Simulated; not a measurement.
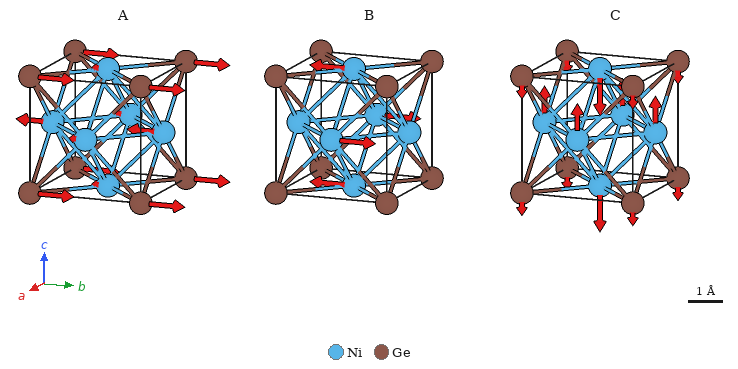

Modes of a crystal of Ni3Ge, space group Pm-3m (No. 221), at the zone centre (one member of each degenerate set). The red arrows give the relative displacements of the atoms. The picture is a ball-and-stick view of the cell of the calculation, seen slightly off an axis.

Computed with DFT PBE, scalar-relativistic, plane waves, PAW.

The frequencies depend somewhat on the k-mesh and the smearing.

Give the symmetry species and the selection rules of each.

Answer. A is T₁u, infrared-active by symmetry (161 cm⁻¹). B is T₂u, silent by symmetry (neither infrared- nor Raman-active) (180 cm⁻¹). C is T₁u, infrared-active by symmetry (278 cm⁻¹). The crystal has a centre of inversion, so no mode is both. In a metal the free carriers screen the infrared response.

Limits of the set-up: an element that often carries a moment was run without spin polarisation.

Run time: the PBE phonon run behind this took 9.4 min on one thread of Arm Neoverse V2, with a peak memory of 2.3 GiB. The host was shared, so the time is rough. The program was a development build.
